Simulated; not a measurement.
System: Hf₂Si (slab).

```
CELL_PARAMETERS angstrom
5.19315 0.00000 0.00000
-2.59658 4.65542 0.00000
0.00000 0.00000 28.09940
ATOMIC_POSITIONS crystal
Si 0.25000 0.00000 0.26691
Si 0.75000 0.00000 0.26691
Hf 0.25000 0.50000 0.29776
Hf 0.59310 0.18621 0.34975
Hf 0.90690 0.81379 0.34975
Hf 0.25000 0.50000 0.40174
Si 0.75000 0.00000 0.43259
Si 0.25000 0.00000 0.43259
Hf 0.75000 0.50000 0.46344
Hf 0.09310 0.18621 0.51542
Hf 0.40690 0.81379 0.51542
Hf 0.75000 0.50000 0.56741
Si 0.25000 0.00000 0.59826
Si 0.75000 0.00000 0.59826
Hf 0.25000 0.50000 0.62911
Hf 0.59310 0.18621 0.68110
Hf 0.90690 0.81379 0.68110
Hf 0.25000 0.50000 0.73309
```

Not relaxed (largest force component 1.0 eV/Å).

All numbers below come from DFT PBE, scalar-relativistic, plane waves, PAW.

Q: Predict the valence pseudo-density and electron localisation function between the atoms.

A: Hf–Si (2.80 Å): ρ is about 0.27 e/Å³ halfway; the ELF peaks at about 0.70 in the valence shell of Si, 1.0 Å from its nucleus, and is about 0.35 at the midpoint.
Hf–Hf (2.92 Å): ρ is about 0.23 e/Å³ halfway; the ELF is about 0.15 at the midpoint; no localised pair shows between them.
Hf–Hf (3.12 Å): ρ is about 0.18 e/Å³ halfway; the ELF is about 0.20 at the midpoint; no shared electron pair shows on this line.

Q: Does the calculation give a band gap?

A: It has no gap at the Fermi level at this level of theory.

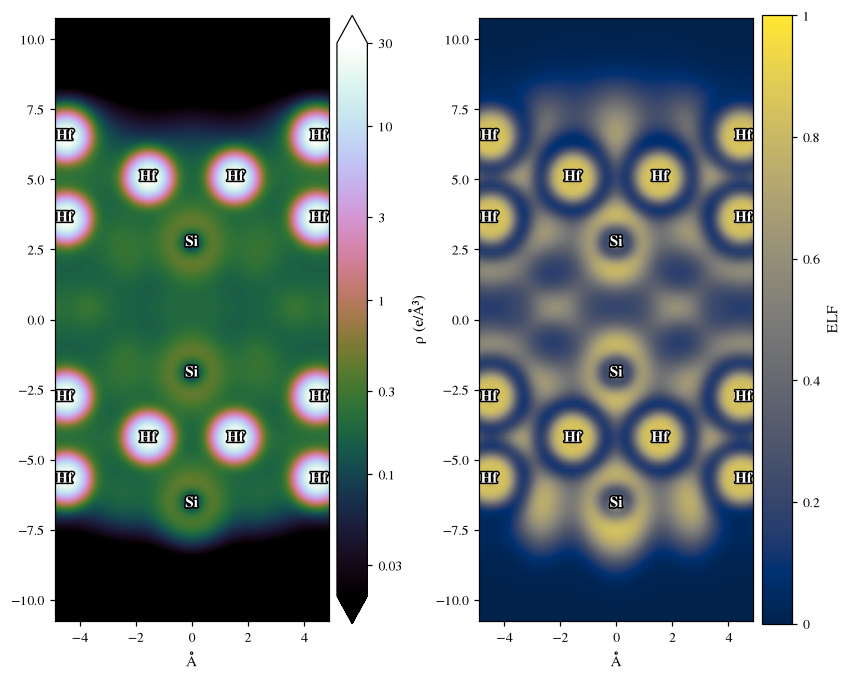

Computed valence pseudo-density and electron localisation function on the (110) plane of the calculation cell, a cut from vacuum to vacuum, in this order. 

The density is the valence pseudo-density of a PAW calculation; it isn't the true density close to the nuclei.

The PBE single point behind this (18 atoms in its input) took 2.3 min of wall time on 4 threads of Arm Neoverse V2, with a peak memory of 3.7 GiB. Launch command: `dft run input.yaml --threads 4 --pin off --max-ram 9216MiB --backend cpu --events-out ev --progress --plain --runs-dir out`. The host was shared with other jobs. The program was a development build.
